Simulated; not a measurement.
Band-structure calculation, with input and output: C

C (4 atoms in the cell), computed with DFT, PBE, all-electron PAW with datasets made for the crystal, scalar-relativistic, no spin polarisation.

The structure derives from an entry of the Crystallography Open Database. It belongs to a series of runs on one base structure; here: datasets made for the crystal in place of LAPW.

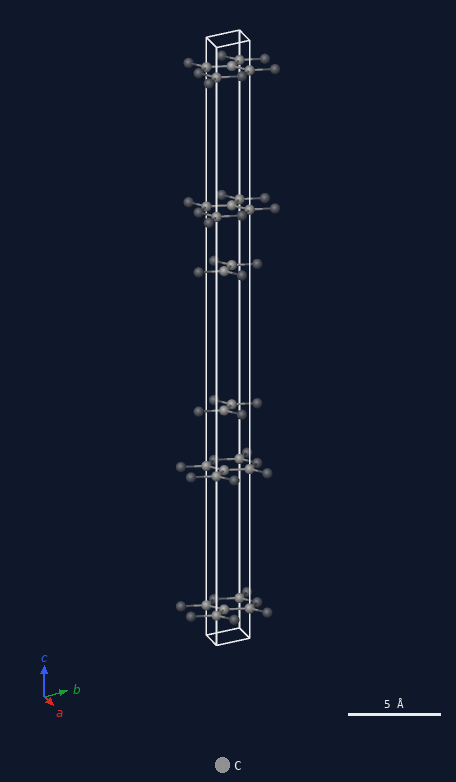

*The structure as given in the input (ball-and-stick view of the cell 3 times as large as that of the calculation, set on its symmetry axes, seen slightly off an axis; neighbours outside the cell are drawn fainter). An atom can appear more than once, as a periodic image.*

Near neighbours in the periodic cell (some may lie outside the picture): C has 3 C at 1.42 Å.

## The input
```yaml
crystal:
  lattice:
    - [1.2299994602, 0.7101405194, 11.15]
    - [-1.2299994602, 0.7101405194, 11.15]
    - [0.0, -1.4202810389, 11.15]
  atoms:
    - { symbol: C, position: [0.05, 0.05, 0.05] }
    - { symbol: C, position: [0.95, 0.95, 0.95] }
    - { symbol: C, position: [0.283, 0.283, 0.283] }
    - { symbol: C, position: [0.717, 0.717, 0.717] }
kpoints:
  mp_grid: { grid: [15, 15, 15] }
  band_path:
    path:
      - [0.0, 0.0, 0.0]
      - [0.5, 0.5, 0.5]
      - [0.8306290786, 0.1693709214, 0.5]
      - [0.5, -0.1693709214, 0.1693709214]
      - [0.5, 0.0, 0.0]
      - [0.0, 0.0, 0.0]
      - [0.3346854607, -0.3346854607, 0.0]
      - [0.6653145393, 0.0, 0.3346854607]
      - [0.5, 0.0, 0.5]
    npoints: 8
scf:
  occupations: { method: fermi_dirac, width: 0.08 }
hamiltonian:
  xc: pbe
  pseudopotentials: { kind: all_electron, datasets: crystal }
output:
  forces: true
  stress: true
  eigenvalues: true
  efg: { contact_densities: true }
```

Run as:
```bash
dft run input.yaml --threads 1 --pin off --max-ram 4096MiB --backend cpu --events-out ev --progress --plain --runs-dir out
```

## Log
```
basis.fft_grid_basis auto: the FFT boxes are laid along the combinations [[1, 0, -1], [0, 1, -1], [0, 0, 1]] of the cell's own vectors, 2.460, 2.460 and 11.240 Å long. The dense box has 20×20×90 points. Along the cell's own vectors, as sized, it would have 90×90×90, 20.25 times as many. Of the 12 symmetry operations that the crystal satisfies within crystal.symmetry.tolerance (time reversal apart; of a slab, those that keep its plane) the dense box along the cell's own vectors carries 12, and the one as laid loses 8 of those. basis.fft_grid_basis: typed keeps the cell's own vectors: state it where this run's energies or levels are differenced outside the engine with another run's, or held beside a run that keeps those vectors.
hamiltonian.pseudopotentials.datasets: crystal makes datasets for this crystal and solves the spheres of its atoms anew in each pass: cutoff 600.0 eV, the density's 2400.0 eV; recipe a7c035098863.33, for an error of 0.50 meV an atom under PBE, 2.0 meV for the cell; an energy difference from a run of another recipe may be off by several times the error for the cell, under r2SCAN by more, where some 0.1 meV an atom stays at smaller errors; C in spheres of 0.709 Å, 4 of its electrons in bands
band count auto-derived: 15 (N_el = 16.0; filled up to band 8; 12 by the electrons, moments and atoms)
Engine: dft, x86_64-unknown-linux-gnu
Pseudopotentials: kind: all_electron
Pseudopotential: C, paw, valence charge 4, recommended cutoff 600 eV (normal), crystal/all_electron/pbe/scalar/gaussian/C, Koelling and Harmon's equation, gaussian nucleus
Functional definition: PBE
  parameter kappa = 0.804
  parameter beta = 0.06672455060314922
  exchange = pbe_x(kappa = kappa, mu = beta*pi^2/3)
  correlation = pbe_c(beta = beta)
Crystal: 4 atoms, lattice volume = 58.435 Å³
Basis set: ecut = 600 eV, 1917 PW (Γ), FFT grids on a1−a3, a2−a3, a3, exchange–correlation on 40×40×180 points (8 copies of the dense FFT grid, shifted against one another)
Bands: 15, of which v1, the nominal top of the filled ones, is band 8 counted from 1 (7 counted from 0)
Symmetry: 12 space group operations
Space group: R-3m (ITA 166), of the structure as read, at distance tolerance 3.9e-5 Å
k-points: 344 of 3375
Non-local potential: C, projectors of the file, l = 0: 1, l = 1: 1
PAW form: soft (Blöchl's): semilocal exchange-correlation on the pseudo side does not see the compensation charge
PAW one-centre angular grid: C, 110 points (default); XC on its mesh's 1855 points in the sphere
Initial density: superposition of atomic densities (neutral atoms: chi_scale 0, normalization atom)
Initial wavefunctions: pseudopotential atomic-orbital guess
Functional: x = pbe(κ = 0.804, μ = 0.2195149727645171), c = pbe(β = 0.06672455060314922)
iter 1 solved again at ethr=3.41e-2 eV; its pass at ethr=1.00e-1 eV (dr2=5.45e0 eV) is discarded
SCF iter   1: F=—  HF=-4149.502768 eV  |F-HF|=—  |Δ(HF+E_count)|=         —  Δρ=1.06e-1  dr2=5.59e0  ethr=3.41e-2  ⟨swp⟩=2.5  Hψ=32541  notcnv=0
preconditioner: auto → LDOS  [metal: Δε(μ)=0.271 eV  Ē_g=18.445 eV  σ=0.080 eV  W_gap=0.47  n_scr=6 (ndim 8)  ℏωp=19.4 eV  f_vac=0.367  D(μ)=0.13/eV (n_scr^D=2)  β→1.0]
SCF iter   2: F=—  HF=-4147.770571 eV  |F-HF|=—  |Δ(HF+E_count)|=    1.73e0  Δρ=3.44e-2  dr2=7.63e-1  ethr=3.41e-2  ⟨swp⟩=4.7  Hψ=16815  notcnv=0  defer=87
SCF iter   3: F=—  HF=-4147.466864 eV  |F-HF|=—  |Δ(HF+E_count)|=   3.04e-1  Δρ=1.11e-2  dr2=8.10e-2  ethr=4.77e-3  ⟨swp⟩=4.2  Hψ=15740  notcnv=1  defer=100
iter 4 solved again at ethr=2.86e-5 eV; its pass at ethr=5.06e-4 eV (dr2=4.57e-3 eV) is discarded
SCF iter   4: F=—  HF=-4147.446568 eV  |F-HF|=—  |Δ(HF+E_count)|=   2.03e-2  Δρ=3.01e-3  dr2=4.82e-3  ethr=2.86e-5  ⟨swp⟩=2.2  Hψ=23438  notcnv=0  defer=27
SCF iter   5: F=—  HF=-4147.445555 eV  |F-HF|=—  |Δ(HF+E_count)|=   1.01e-3  Δρ=8.87e-4  dr2=4.12e-4  ethr=2.86e-5  ⟨swp⟩=3.0  Hψ=9853  notcnv=0  defer=14
SCF iter   6: F=—  HF=-4147.445450 eV  |F-HF|=—  |Δ(HF+E_count)|=   1.05e-4  Δρ=1.92e-4  dr2=2.51e-5  ethr=2.58e-6  ⟨swp⟩=2.0  Hψ=10948  notcnv=0  defer=13
SCF iter   7: F=—  HF=-4147.445428 eV  |F-HF|=—  |Δ(HF+E_count)|=   2.27e-5  Δρ=4.31e-5  dr2=2.20e-6  ethr=1.57e-7  ⟨swp⟩=3.6  Hψ=10509  notcnv=0  defer=5
SCF iter   8: F=—  HF=-4147.445428 eV  |F-HF|=—  |Δ(HF+E_count)|=   2.94e-7  Δρ=1.72e-5  dr2=1.27e-7  ethr=1.38e-8  ⟨swp⟩=3.0  Hψ=9075  notcnv=0  defer=2
SCF iter   9: F=-4147.445428 eV  HF=-4147.445428 eV  |F-HF|=1.15e-8  |Δ(HF+E_count)|=   2.60e-8  Δρ=2.15e-6  dr2=7.32e-9  ethr=7.92e-10  ⟨swp⟩=3.0  Hψ=9124  notcnv=0  defer=1
SCF 1 converged in 9 iterations: F = -4147.445421 eV  dr2 = 7.32e-9
  Residual-converged pass: ⟨swp⟩=4.0  Hψ=11793  notcnv=0  max |occ|·‖R‖ = 6.6e-6 eV (tolerance 6.7e-6 eV)  dr2=7.17e-9  dr2_onsite=7.51e-10  max |Δocc| = 6.5e-10
  greatest PAW one-centre occupation: 0.303 electrons in one spin orbital (limit 2), on the C atom at site 1 (counted from 0), in its partial waves of l = 0
```

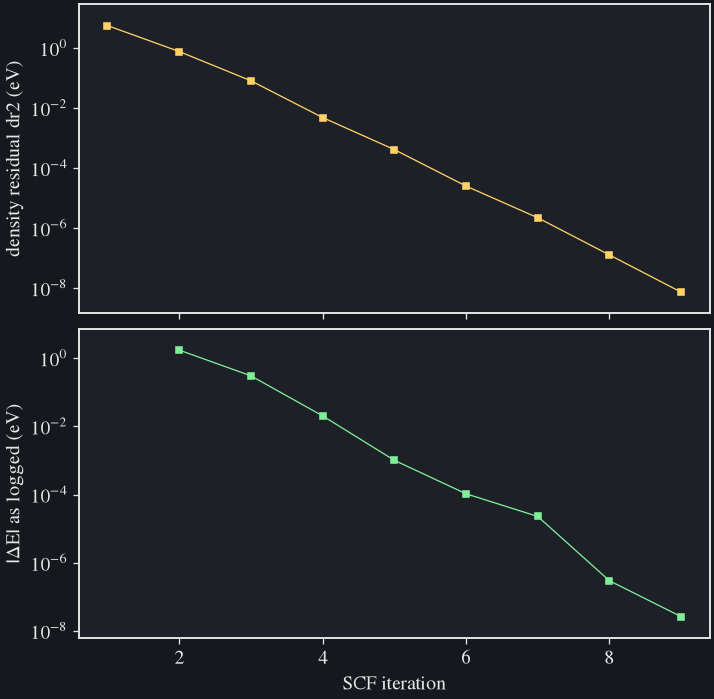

*Convergence of the self-consistent field: density residual dr2 and size of the energy change against the SCF iteration.*

The residual falls at every step.

```
NSCF: frozen V_eff on 65 k-points
SCF converged after 9 iterations
Free energy (F): -4147.445421 eV
Harris-Foulkes:  -4147.445421 eV  (|F-HF|=1.15e-8)
Internal energy: -4147.443244 eV  (E = F + TS)
E sigma→0 (E₀):  -4147.444332 eV
Entropy (-TS):   -0.002177 eV (-0.544 meV/atom)
Past the cutoff: the bands carry plane waves up to 1.75 times it, of which those up to 1.5 times it add -0.000227 eV an atom, each by itself; the spheres take 0.000174 eV an atom off the energy for waves past 1.75 times it
By the cutoff:   a pressure is off by up to 0.006 GPa (1.2 times the spheres' own share and the shells' term, over an atom's volume, and 0.004 GPa: a bound that held against runs at twice the plane waves)
Past the cutoffs: a stress includes 0.0010 GPa for waves and charges beyond them, in addition to the slope of what the spheres take
In the spheres:  the bands' charges fall short by 2.4e-7 e at most (sound up to 1e-3)
Fermi energy:    2.667105 eV
--- Per-component energies (eV) ---
  E_band       = -103.896666
  E_kinetic    = 375.812365
  E_local      = -2248.073245  (includes V_loc(G=0)·N_el)
  E_nonlocal   = 18.117605
  E_hartree    = 1009.538696
  E_xc         = -184.612026
  E_vxc        = -238.798751  (∫ρ·V_xc dr)
  E_paw        = -3822.758236  (= ΣΔE_a)
  E_vpaw       = -298.249267  (= ΣTr[D̂ρ^β])
  E_ewald      = 436.316071
  E_smearing   = -0.002177  (= −TS)
  E_closure    = 268.215525  (closes the sum)
  Σ components = -4147.445421   (vs F -4147.445421, Δ=0.00e0)
  The terms above E_closure are by the made datasets' own strengths, without shells solved beside the bands.
--- Forces (eV/Å), atoms counted from 1 ---
  atom   1  C      0.00000000    -0.00000000     0.23138253
  atom   2  C     -0.00000000     0.00000000    -0.23138253
  atom   3  C      0.00000000    -0.00000000     0.12109525
  atom   4  C     -0.00000000     0.00000000    -0.12109525
  max |Σ_I F_I| component: 3.70e-17 eV/Å
--- Stress (GPa, compression-positive) ---
        1.822912      -0.000000      -0.000000
       -0.000000       1.822912       0.000000
       -0.000000       0.000000       1.003344
  P = ⅓ Tr σ = 1.5497 GPa (15.497 kbar)
--- PAW observables at the nuclei: V_zz in 10²¹ V/m², potentials from the cell's mean, atoms counted from 1 ---
  atom   1  C  V_zz =    +2.624430   η = 0.0000   by run symmetry: allowed
            electrostatic potential = -408.265054 V   contact ρ = 867.216476 e/Å³
  atom   2  C  V_zz =    +2.624430   η = 0.0000   by run symmetry: allowed
            electrostatic potential = -408.265054 V   contact ρ = 867.216476 e/Å³
  atom   3  C  V_zz =    +2.536552   η = 0.0000   by run symmetry: allowed
            electrostatic potential = -408.282664 V   contact ρ = 867.189603 e/Å³
  atom   4  C  V_zz =    +2.536552   η = 0.0000   by run symmetry: allowed
            electrostatic potential = -408.282664 V   contact ρ = 867.189603 e/Å³
--- Band table (eV; the first three rows and the last of 344) ---
  k-point 0: bands = ["-16.9728", "-16.8232", "-5.4607", "-4.4898", "-0.3701", "-0.3701", "-0.3608", "-0.3608", "5.7470", "7.6147", "8.8891", "11.0312", "11.0312"]
  k-point 1: bands = ["-16.8669", "-16.7182", "-5.3328", "-4.3659", "-0.7977", "-0.7833", "-0.5952", "-0.5826", "5.8906", "7.7469", "9.0234", "11.0780", "11.1169"]
  k-point 2: bands = ["-16.5500", "-16.4042", "-4.9510", "-3.9965", "-1.9332", "-1.9078", "-1.1640", "-1.1462", "6.3216", "8.1432", "9.4245", "11.0837", "11.1656"]
  k-point 343: bands = ["-16.8669", "-16.7182", "-5.3323", "-4.3668", "-0.7977", "-0.7833", "-0.5952", "-0.5826", "6.2179", "6.8522", "10.4588", "11.0645", "11.1226"]
```

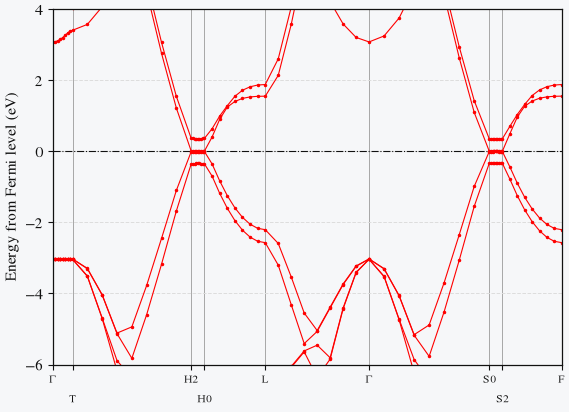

*Band structure along Γ–T–H2–H0–L–Γ–S0–S2–F, with energies from the Fermi level.*

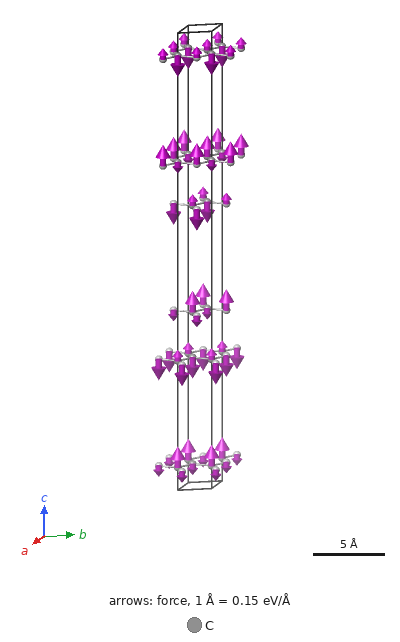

*Forces on the atoms as pink arrows (ball-and-stick view of the cell 3 times as large as that of the calculation, set on its symmetry axes, seen slightly off an axis; neighbours outside the cell are drawn fainter).*

The largest act on C1, C2 (0.23 eV/Å); C3, C4 (0.12 eV/Å). Atoms are counted from 1 in the order of the input and aren't labelled in the picture. The geometry is not a stationary point of this energy.

## Key numbers

- outcome: converged
- space group (tolerance 0.01 Å): R-3m (166)
- electrons in bands: 16
- free energy: −4147.4454 eV
- Fermi energy: 2.667 eV
- pressure: 1.55 GPa
- field gradient V_zz (10²¹ V/m²): C 2.62, C 2.62, C 2.54, C 2.54
- largest force (length of the vector): 0.231 eV/Å
- hardware: 1 thread of AMD EPYC (Zen 5), 32 GiB of memory available, shared host
- wall time: 33 s
- peak memory: 2 GiB
